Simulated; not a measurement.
Read the following structure.

```cif
data_structure
_symmetry_space_group_name_H-M 'P m -3 m'
_symmetry_Int_Tables_number 221
_cell_length_a 2.2773
_cell_length_b 2.2773
_cell_length_c 2.2773
_cell_angle_alpha 90.000
_cell_angle_beta 90.000
_cell_angle_gamma 90.000
_cell_volume 11.81
loop_
_atom_site_label
_atom_site_type_symbol
_atom_site_symmetry_multiplicity
_atom_site_Wyckoff_symbol
_atom_site_fract_x
_atom_site_fract_y
_atom_site_fract_z
_atom_site_occupancy
Cu1 Cu 1 a 0.00000 0.00000 0.00000 1
```

Work out the structure from the coordinates.

The element is copper. The atoms follow space group Pm-3m (No. 221); the Bravais lattice is primitive cubic. Among the common structure types it is simple cubic (α-Po type). The cell holds one atom. Cu is linked to six Cu in an octahedral arrangement at 2.28 Å. The bonds build a three-dimensional framework.

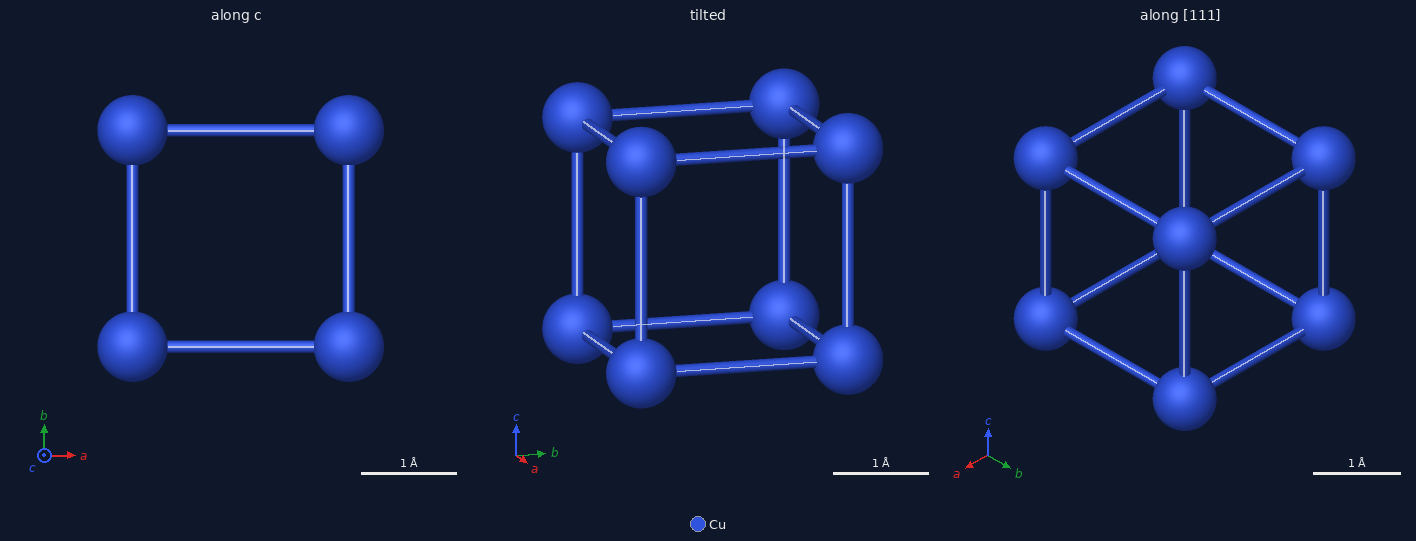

Drawn in the ball-and-stick manner and seen along the c axis, slightly off an axis and along [111]. The outline marks the conventional unit cell. Colours: copper blue.

The cell started as a structure as deposited in the Crystallography Open Database. The cell was then strained or its atoms displaced on purpose. A calculation with the program used it as input.

At this level of theory the cell isn't at rest (compressed, at 11 GPa), so its distances can differ from those at equilibrium, the more so the softer the solid.

The LDA single point behind this took 4.5 s of wall time on one thread (processor not recorded). The program was a development build.
